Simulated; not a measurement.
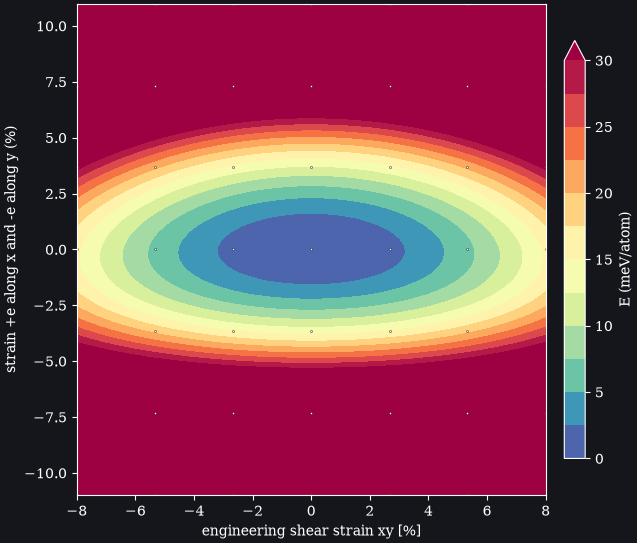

CdTe (P3_121, No. 152; 6 atoms in the cell). The energy is mapped over two homogeneous strains (x along [1 0 0], y along [1 2 0], z along [0 0 1] of the conventional cell). First axis: engineering shear strain xy. Second axis: strain +e along x and -e along y. Nothing is relaxed (fractional coordinates fixed). The scan uses a 7 × 7 grid; 28 points were computed and 21 follow by symmetry. Points are written as (first, second). Energies are in meV/atom, from the lowest grid point. Computed with DFT PBEsol, scalar-relativistic, plane waves, PAW. Settings: cutoff 420 eV, k-mesh 9×9×4 in the order of the run's cell vectors, gaussian smearing 0.03 eV, no spin polarisation.

In the figure: filled contours, dots at the grid points, one colour for all values above the top of the scale. Between grid points the surface is interpolated.

### Where is the minimum, and how stiff is the crystal against these two strains (in GPa)?

The interpolated minimum is at 0.0 % and 0.0 %. Divided by the cell volume of 181.9 Å³, the second derivatives of the energy there are about 26 GPa along the first strain and 102 GPa along the second, with a cross term of about 0 GPa (clamped ions). Round the minimum the two coordinates are nearly uncoupled.

PAW datasets: the set soft_1.

Cost: the run behind this (6 atoms in its input) took 22 min on 4 threads of Arm Neoverse V1. Command: `dft run input.yaml --threads 4 --pin off --max-ram 8192MiB --backend cpu --events-out ev --progress --plain --runs-dir out`. The host was shared with other jobs. The program was a development build.
